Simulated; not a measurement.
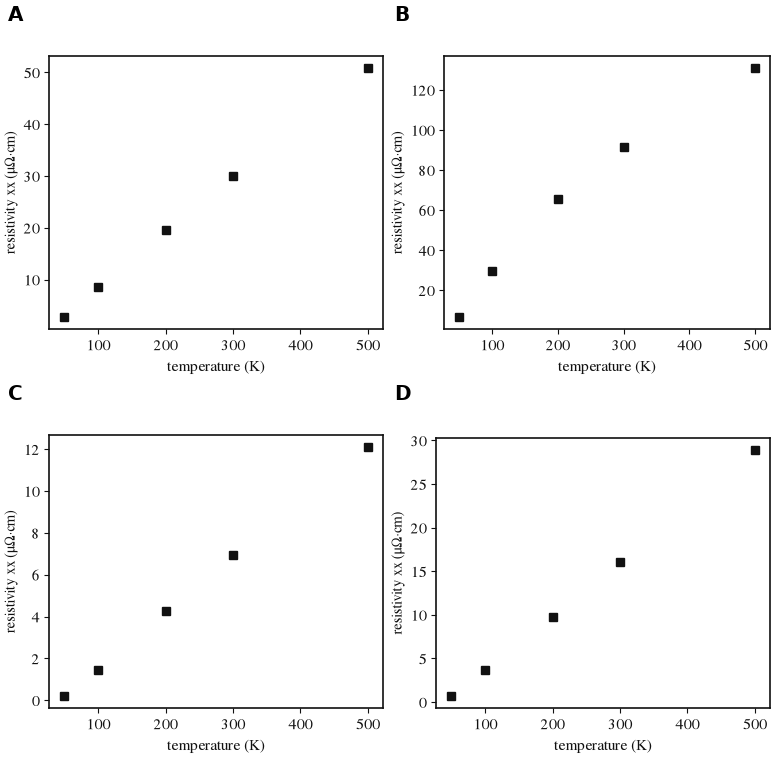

Each panel shows the resistivity xx against temperature for one of these solids: AlRu, Pm-3m (No. 221), 13.5 Å³/atom; LaAs, Fm-3m (No. 225), 29.7 Å³/atom; TaC, Fm-3m (No. 225), 11.2 Å³/atom; ZrRh, Pm-3m (No. 221), 17.9 Å³/atom.

Method: plane-wave density functional theory, PAW datasets, Methfessel-Paxton smearing 0.2 eV: resistivity and Hall coefficient from the Boltzmann equation with scattering by harmonic phonons alone, displaced supercell. Level: PBE, no spin polarisation.

Match the panels to the solids.

Answer. A is ZrRh (resistivity xx from 2.9 μΩ·cm to 50.8 μΩ·cm); B is LaAs (resistivity xx from 7 μΩ·cm to 131 μΩ·cm); C is AlRu (resistivity xx from 0.2 μΩ·cm to 12.1 μΩ·cm); D is TaC (resistivity xx from 0.7 μΩ·cm to 28.9 μΩ·cm).

For AlRu, limits of the calculation: not converged in the fine mesh; small supercell, couplings not converged in it.

For LaAs, limits of the calculation: no spin-orbit coupling, which matters for these elements; not converged in the fine mesh; small supercell, couplings not converged in it.

For TaC, limits of the calculation: no spin-orbit coupling, which matters for these elements; small supercell, couplings not converged in it.

For ZrRh, limits of the calculation: not converged in the fine mesh; small supercell, couplings not converged in it.

Time and hardware: 4 timed runs behind this (PBE phonon) took 21 s to 3 min of wall time each, on 8 threads of AMD EPYC 9R45 (Zen 5) or Intel Xeon at 2.5 GHz (Skylake/Cascade Lake). Launch command: `dft run input.yaml --threads 8 --pin off --max-ram 15360MiB --backend cpu --events-out ev --progress --plain --runs-dir out`. The hosts were shared, and the program was a development build.
